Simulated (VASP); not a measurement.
Optical-spectrum calculation, with input and output: LiCl (part 1 of 3)

System: LiCl (Fm-3m, 2 atoms in the cell).
Method: Kohn-Sham DFT of a periodic cell, PBE, VASP PAW PBE potentials, recommended, no spin polarisation (VASP 6.6.1).

The structure derives from an entry of the Crystallography Open Database.

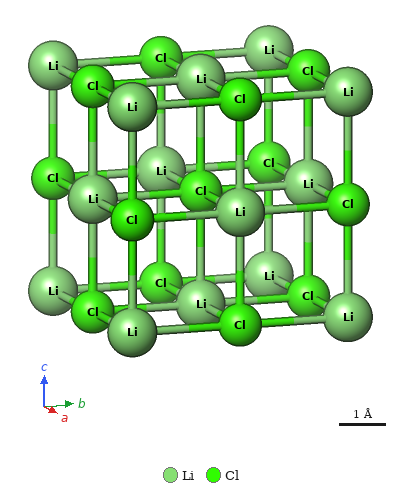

**Figure 1.** The input geometry (ball-and-stick view of the cell 4 times as large as that of the calculation, set on its symmetry axes, seen slightly off an axis). Near neighbours in the crystal (not all of them lie inside the picture): Li has 6 Cl at 2.53 Å; Cl has 6 Li at 2.53 Å.

Results in brief

```csv
quantity,value
outcome,converged
space group (tolerance 0.01 Å),Fm-3m (225)
electrons treated,10
free energy,−7.3767 eV
Fermi energy of the self-consistent step,1.025 eV
gap on the k-point mesh,6.58 eV
pressure,1.75 GPa
largest force (length of the vector),under 0.001 eV/Å
hardware,"1 thread of Intel Xeon (Granite Rapids), 128 GiB of memory available, shared host"
wall time,20 s
peak memory,0.18 GiB
```

INCAR
```
SYSTEM = LiCl
  PREC = Accurate
  ENCUT = 520
  EDIFF = 1E-7
  ISMEAR = 0
  SIGMA = 0.03
  LREAL = .False.
  LASPH = .True.
  NELM = 80
  ALGO = Normal
  ISIF = 2
  LWAVE = .False.
  LCHARG = .False.
  GGA = PE
  LOPTICS = .True.
  NBANDS = 29
  NEDOS = 2000
  CSHIFT = 0.05
```

KPOINTS
```
regular mesh
0
Gamma
  10 10 10
  0 0 0
```

POSCAR
```
LiCl                                    
1.0
    0.0000000000      2.5305222624      2.5305222624
    2.5305222624      0.0000000000      2.5305222624
    2.5305222624      2.5305222624      0.0000000000
  Li              Cl            
     1     1
Direct
     0.0000000000000000    0.0000000000000000    0.0000000000000000
     0.5000000000000000    0.5000000000000000    0.5000000000000000
```

Launch command:
```bash
cat potpaw_PBE.64/Li_sv/POTCAR potpaw_PBE.64/Cl/POTCAR > POTCAR
mpirun -np 1 vasp_std > vasp.out
```

OSZICAR
```
N       E                     dE             d eps       ncg     rms          rms(c)
DAV:   1     0.383742669971E+02    0.38374E+02   -0.35989E+03  2726   0.321E+02
DAV:   2    -0.574098420816E+01   -0.44115E+02   -0.41873E+02  3527   0.863E+01
DAV:   3    -0.742156764496E+01   -0.16806E+01   -0.16670E+01  3514   0.149E+01
DAV:   4    -0.743805910612E+01   -0.16491E-01   -0.16482E-01  3287   0.146E+00
DAV:   5    -0.743815328870E+01   -0.94183E-04   -0.94181E-04  3392   0.111E-01    0.244E+00
DAV:   6    -0.737139578457E+01    0.66758E-01   -0.75612E-02  3475   0.731E-01    0.171E+00
DAV:   7    -0.737308111889E+01   -0.16853E-02   -0.29451E-02  3817   0.502E-01    0.964E-01
DAV:   8    -0.737678556874E+01   -0.37044E-02   -0.53964E-03  3409   0.237E-01    0.293E-01
DAV:   9    -0.737666343844E+01    0.12213E-03   -0.27414E-04  3272   0.561E-02    0.633E-02
DAV:  10    -0.737669936613E+01   -0.35928E-04   -0.53195E-05  3147   0.256E-02    0.335E-02
DAV:  11    -0.737670480325E+01   -0.54371E-05   -0.32280E-06  3680   0.643E-03    0.336E-03
DAV:  12    -0.737670551415E+01   -0.71090E-06   -0.19355E-07  3431   0.166E-03    0.792E-04
DAV:  13    -0.737670589122E+01   -0.37707E-06   -0.66616E-08  3362   0.742E-04    0.445E-04
DAV:  14    -0.737670581737E+01    0.73847E-07   -0.17097E-09  1861   0.177E-04
   1 F= -.73767058E+01 E0= -.73767058E+01  d E =-.508614E-12
 imaginary and real dielectric function
```

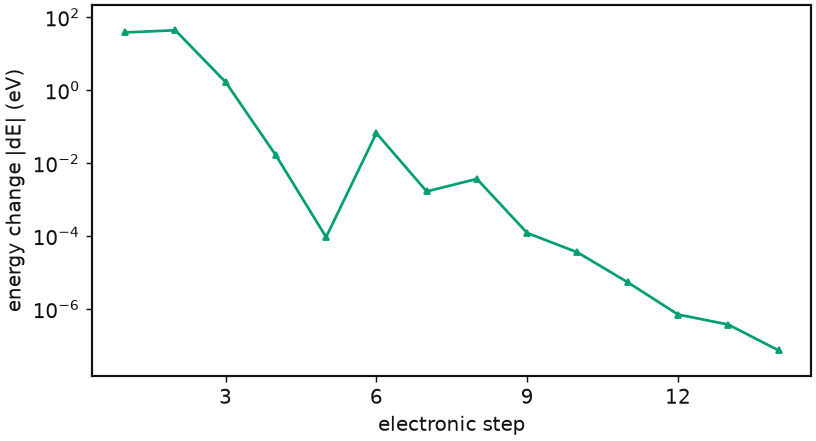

**Figure 2.** Convergence of the self-consistent field: energy change |dE| against the electronic step. It takes 14 electronic steps. The density is held fixed in the first few steps, and dE rises again when its update begins.

Parts of OUTCAR
```
SYSTEM = LiCl
   PREC = Accurate
   ENCUT = 520
   EDIFF = 1E-7
   ISMEAR = 0
   LREAL = .False.
   LASPH = .True.
   NELM = 80
   ISIF = 2
   GGA = PE

 ion  position               nearest neighbor table
   1  0.000  0.000  0.000-   2 2.53   2 2.53   2 2.53   2 2.53   2 2.53   2 2.53
   2  0.500  0.500  0.500-   1 2.53   1 2.53   1 2.53   1 2.53   1 2.53   1 2.53

  LATTYP: Found a face centered cubic cell.
 ALAT       =     5.0610445248

  Lattice vectors:

 A1 = (   0.0000000000,   2.5305222624,   2.5305222624)
 A2 = (   2.5305222624,   0.0000000000,   2.5305222624)
 A3 = (   2.5305222624,   2.5305222624,   0.0000000000)

Analysis of symmetry for initial positions (statically):
=====================================================================
 Subroutine PRICEL returns:
 Original cell was already a primitive cell.

 Routine SETGRP: Setting up the symmetry group for a
 face centered cubic supercell.

 Subroutine GETGRP returns: Found 48 space group operations
 (whereof 48 operations were pure point group operations)
 out of a pool of 48 trial point group operations.

The static configuration has the point symmetry O_h .

Analysis of symmetry for dynamics (positions and initial velocities):
=====================================================================
 Subroutine PRICEL returns:
 Original cell was already a primitive cell.

 Routine SETGRP: Setting up the symmetry group for a
 face centered cubic supercell.

 Subroutine GETGRP returns: Found 48 space group operations
 (whereof 48 operations were pure point group operations)
 out of a pool of 48 trial point group operations.

The dynamic configuration has the point symmetry O_h .

 Subroutine INISYM returns: Found 48 space group operations
 (whereof 48 operations are pure point group operations),
 and found     1 'primitive' translations

----------------------------------------------------------------------------------------

                                     Primitive cell

  volume of cell :      32.4086

  direct lattice vectors                    reciprocal lattice vectors
     0.000000000  2.530522262  2.530522262    -0.197587671  0.197587671  0.197587671
     2.530522262  0.000000000  2.530522262     0.197587671 -0.197587671  0.197587671
     2.530522262  2.530522262  0.000000000     0.197587671  0.197587671 -0.197587671

  length of vectors
     3.578698903  3.578698903  3.578698903     0.342231885  0.342231885  0.342231885

  position of ions in fractional coordinates (direct lattice)
     0.000000000  0.000000000  0.000000000
     0.500000000  0.500000000  0.500000000

  ion indices of the primitive-cell ions
   primitive index   ion index
                 1           1
                 2           2

----------------------------------------------------------------------------------------

 KPOINTS: regular mesh

Automatic generation of k-mesh.
 Grid dimensions read from file:
 generate k-points for:   10   10   10

 Generating k-lattice:

  Cartesian coordinates                     Fractional coordinates (reciprocal lattice)
    -0.019758767  0.019758767  0.019758767     0.100000000  0.000000000  0.000000000
     0.019758767 -0.019758767  0.019758767     0.000000000  0.100000000  0.000000000
     0.019758767  0.019758767 -0.019758767     0.000000000  0.000000000  0.100000000

  Length of vectors
     0.034223188  0.034223188  0.034223188

  Shift w.r.t. Gamma in fractional coordinates (k-lattice)
     0.000000000  0.000000000  0.000000000

 Subroutine IBZKPT returns following result:
 ===========================================

 Found     47 irreducible k-points:

 Following reciprocal coordinates:
            Coordinates               Weight
  0.000000  0.000000  0.000000      1.000000
  0.100000  0.000000  0.000000      8.000000
  0.200000  0.000000  0.000000      8.000000
  0.300000  0.000000  0.000000      8.000000
  0.400000  0.000000  0.000000      8.000000
  0.500000  0.000000  0.000000      4.000000
  0.100000  0.100000  0.000000      6.000000
  0.200000  0.100000  0.000000     24.000000
  0.300000  0.100000  0.000000     24.000000
  0.400000  0.100000  0.000000     24.000000
  0.500000  0.100000  0.000000     24.000000
 -0.400000  0.100000  0.000000     24.000000
 -0.300000  0.100000  0.000000     24.000000
 -0.200000  0.100000  0.000000     24.000000
 -0.100000  0.100000  0.000000     12.000000
  0.200000  0.200000  0.000000      6.000000
  0.300000  0.200000  0.000000     24.000000
  0.400000  0.200000  0.000000     24.000000
  0.500000  0.200000  0.000000     24.000000
 -0.400000  0.200000  0.000000     24.000000
 -0.300000  0.200000  0.000000     24.000000
 -0.200000  0.200000  0.000000     12.000000
  0.300000  0.300000  0.000000      6.000000
  0.400000  0.300000  0.000000     24.000000
 [... further k-points ...]
   k-points           NKPTS =     47   k-points in BZ     NKDIM =     47   number of bands    NBANDS=     29
   number of dos      NEDOS =   2000   number of ions     NIONS =      2
   total plane-waves  NPLWV =  21952
   dimension x,y,z NGX =    28 NGY =   28 NGZ =   28
   dimension x,y,z NGXF=    56 NGYF=   56 NGZF=   56
   ions per type =               1   1
   NGX,Y,Z   is equivalent  to a cutoff of  13.01, 13.01, 13.01 a.u.
   NGXF,Y,Z  is equivalent  to a cutoff of  26.01, 26.01, 26.01 a.u.
 SYSTEM =  LiCl
   PREC   = accura    normal or accurate (medium, high low for compatibility)
   ISTART =      0    job   : 0-new  1-cont  2-samecut
   ICHARG =      2    charge: 1-file 2-atom 10-const
   ISPIN  =      1    spin polarized calculation?
   LNONCOLLINEAR =      F non collinear calculations
   LSORBIT =      F    spin-orbit coupling
   LASPH  =      T    aspherical Exc in radial PAW
   ENCUT  =  520.0 eV  38.22 Ry    6.18 a.u.   6.65  6.65  6.65*2*pi/ulx,y,z
   NELM   =     80;   NELMIN=  2; NELMDL= -5     # of ELM steps
   EDIFF  = 0.1E-06   stopping-criterion for ELM
   LREAL  =      F    real-space projection
   EDIFFG = 0.1E-05   stopping-criterion for IOM
   NSW    =      0    number of steps for IOM
   IBRION =     -1    ionic relax: 0-MD 1-quasi-New 2-CG
   NFREE  =      0    steps in history (QN), initial steepest desc. (CG)
   ISIF   =      2    stress and relaxation
   ISYM   =      2    0-nonsym 1-usesym 2-fastsym
   POTIM  = 0.5000    time-step for ionic-motion
   TEBEG  =    0.0;   TEEND  =   0.0 temperature during run
   PSTRESS=    0.0 pullay stress
   NELECT =      10.0000    total number of electrons
   NUPDOWN=      -1.0000    fix difference up-down
   EMIN   =  10.00;   EMAX   =-10.00  energy-range for DOS
   EFERMI =   0.00;   METHOD = LEGACY
   ISMEAR =     0;   SIGMA  =   0.03  broadening in eV -4-tet -1-fermi 0-gaus
   EFERMI_NEDOS =   21; number of points for ismear=-14 and -15
   IALGO  =     38    algorithm
   IMIX   =      4    mixing-type and parameters
     AMIX     =   0.40;   BMIX     =  1.00
     AMIX_MAG =   1.60;   BMIX_MAG =  1.00
  volume/ion in A,a.u.               =      16.20       109.35
  Fermi-wavevector in a.u.,A,eV,Ry     =   1.106254  2.090516 16.650767  1.223797
  Thomas-Fermi vector in A             =   2.242752
   LORBIT       =      0    0 simple, 1 ext, 2 COOP (PROOUT), +10 PAW based schemes
   GGA     = PE    functional components
   LHFCALC =     F    Hartree Fock is set to
   AEXX    =    0.0000 exact exchange contribution
   IVDW    =     0    specifies the selected vdW correction
   LEPSILON=     F    determine dielectric tensor
   LRPA    =     F    only Hartree local field effects (RPA)
 non-spin polarized calculation
 Gauss-broadening in eV      SIGMA  =   0.03
  energy-cutoff  :      520.00
  volume of cell :       32.41
 maximum number of plane-waves:       893
   NGX = 13   NGY = 13   NGZ = 13

 number of electron      10.0000000 magnetization

 number of electron       9.9999996 magnetization

 Free energy of the ion-electron system (eV)
  ---------------------------------------------------
  ext. energy  EPLUGINS =         0.00000000
  ---------------------------------------------------
  free energy    TOTEN  =        -7.37670582 eV

  energy without entropy =       -7.37670582  energy(sigma->0) =       -7.37670582

 E-fermi :   1.0247     XC(G=0):  -8.9061     alpha+bet :-10.4237

 val. band max:        0.8906214624   @ k =  -0.1000   0.1000   0.0000
 cond. band min:       7.4690916269   @ k =   0.0000   0.0000   0.0000
 fundamental gap:      6.5784701645
 Fermi energy:         1.0247442493

 k-point     1 :       0.0000    0.0000    0.0000
  band No.  band energies     occupation
      1     -42.5657      2.00000
      2     -12.6530      2.00000
      3       0.8899      2.00000
      4       0.8899      2.00000
      5       0.8899      2.00000
      6       7.4691      0.00000
      7      12.8598      0.00000
      8      12.8598      0.00000
      9      12.8598      0.00000
     10      15.6269      0.00000
     11      15.6269      0.00000
     12      15.6627      0.00000
     13      15.6627      0.00000
     14      15.6627      0.00000
     15      17.5645      0.00000
     16      28.2656      0.00000
     17      33.0324      0.00000

 k-point     2 :       0.1000    0.0000    0.0000
  band No.  band energies     occupation
      1     -42.5654      2.00000
      2     -12.5997      2.00000
      3       0.5194      2.00000
      4       0.8610      2.00000
      5       0.8610      2.00000
      6       7.7902      0.00000
      7      12.2846      0.00000
      8      12.8782      0.00000
      9      12.8782      0.00000
     10      14.2185      0.00000
     11      14.2186      0.00000
     12      16.0103      0.00000
     13      17.6549      0.00000
     14      17.6550      0.00000
     15      18.5333      0.00000
     16      27.9270      0.00000
     17      31.1543      0.00000

 k-point     3 :       0.2000    0.0000    0.0000
  band No.  band energies     occupation
      1     -42.5646      2.00000
      2     -12.4546      2.00000
      3      -0.3203      2.00000
      4       0.7882      2.00000
      5       0.7882      2.00000
      6       8.2496      0.00000
      7      11.8482      0.00000
      8      12.1278      0.00000
      9      12.1278      0.00000
     10      14.4121      0.00000
     11      14.4121      0.00000
     12      16.4707      0.00000
     13      19.9794      0.00000
     14      19.9794      0.00000
     15      20.8987      0.00000
     16      26.2308      0.00000
     17      28.7658      0.00000

 k-point     4 :       0.3000    0.0000    0.0000
  band No.  band energies     occupation
      1     -42.5635      2.00000
      2     -12.2627      2.00000
      3      -1.2060      2.00000
      4       0.7038      2.00000
      5       0.7038      2.00000
      6       8.1489      0.00000
      7      11.2049      0.00000
      8      11.2050      0.00000
      9      12.5207      0.00000
     10      15.6080      0.00000
     11      15.6080      0.00000
     12      16.9748      0.00000
     13      22.4906      0.00000
     14      22.4906      0.00000
     15      23.0784      0.00000
     16      24.5627      0.00000
     17      25.8583      0.00000

 k-point     5 :       0.4000    0.0000    0.0000
  band No.  band energies     occupation
      1     -42.5626      2.00000
      2     -12.0954      2.00000
      3      -1.8525      2.00000
      4       0.6397      2.00000
      5       0.6397      2.00000
      6       7.8280      0.00000
      7      10.6098      0.00000
      8      10.6098      0.00000
      9      13.6906      0.00000
     10      17.1617      0.00000
     11      17.1617      0.00000
     12      17.5631      0.00000
     13      21.1751      0.00000
     14      23.0844      0.00000
     15      23.0844      0.00000
     16      25.1878      0.00000
     17      25.1878      0.00000

 [... the levels of 18 k-points are left out ...]

 k-point    24 :       0.4000    0.3000    0.0000
  band No.  band energies     occupation
      1     -42.5621      2.00000
      2     -11.9647      2.00000
      3      -1.5807      2.00000
      4      -0.1662      2.00000
      5      -0.0284      2.00000
      6       9.3401      0.00000
      7       9.8654      0.00000
      8      11.7216      0.00000
      9      13.7587      0.00000
     10      14.7381      0.00000
     11      18.0235      0.00000
     12      20.0064      0.00000
     13      20.2109      0.00000
     14      23.3497      0.00000
     15      25.0176      0.00000
     16      25.6816      0.00000
     17      26.0321      0.00000

 [... further k-points ...]

 [bands above 17 left out]

------------------------ aborting loop because EDIFF is reached ----------------------------------------

  FORCE on cell =-STRESS in cart. coord.  units (eV):
  Direction    XX          YY          ZZ          XY          YZ          ZX
  --------------------------------------------------------------------------------------
  -------------------------------------------------------------------------------------
  Total        0.3533714      0.3533714      0.3533714     -0.0000000     -0.0000000      0.0000000
  in kB       17.4695411     17.4695411     17.4695411     -0.0000000     -0.0000000      0.0000000
  external PRESSURE =      17.4695411 kB  Pullay stress =       0.0000000 kB

 VOLUME and BASIS-vectors are now :
 -----------------------------------------------------------------------------
  energy-cutoff  :      520.00
  volume of cell :       32.41
      direct lattice vectors                 reciprocal lattice vectors
     0.000000000  2.530522262  2.530522262    -0.197587671  0.197587671  0.197587671
     2.530522262  0.000000000  2.530522262     0.197587671 -0.197587671  0.197587671
     2.530522262  2.530522262  0.000000000     0.197587671  0.197587671 -0.197587671

 POSITION                                       TOTAL-FORCE (eV/Angst)
```
